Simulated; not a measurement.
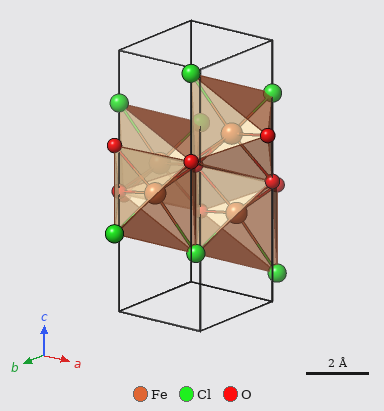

Drawn in the polyhedral manner and seen from a general direction. The parallelepiped is the conventional unit cell. A few atoms beyond the faces are included.

FeClO, space group Pmmn (No. 59), a = 3.34 Å, b = 3.85 Å, c = 8.96 Å, α = 90.00°, β = 90.00°, γ = 90.00°.

Setup: DFT PBE+U, scalar-relativistic, plane waves, PAW; plane-wave cutoff 420 eV, the zone sampled with 6×6×4 points, Gaussian smearing of 0.05 eV, U_eff = 4.00 eV on Fe d, collinear spins. The state is antiferromagnetic, in a cell of 6 atoms.

What is the electronic character?

A semiconductor at this level, with a gap of 1.31 eV on the k-mesh (the true edges may lie between mesh points, so the gap can be somewhat smaller).

State the hydrostatic pressure.

The computed pressure is 0.0 GPa, close to zero.

Provenance: a structure as deposited in the Crystallography Open Database. Earlier steps of the study, as a rule a relaxation of our own, may have changed the cell and positions, so they can lie some per cent off the listed ones. An electronic-structure calculation with the program was run on it.

Run time: the PBE+U single point behind this (6 atoms in its input) took 14 s on 4 threads of Arm Neoverse V1, with a peak memory of 0.69 GiB. The command was `dft run input.yaml --threads 4 --pin off --max-ram 7168MiB --backend cpu --events-out ev --progress --plain --runs-dir out`. The host was shared, so the time is rough. The program was a development build.
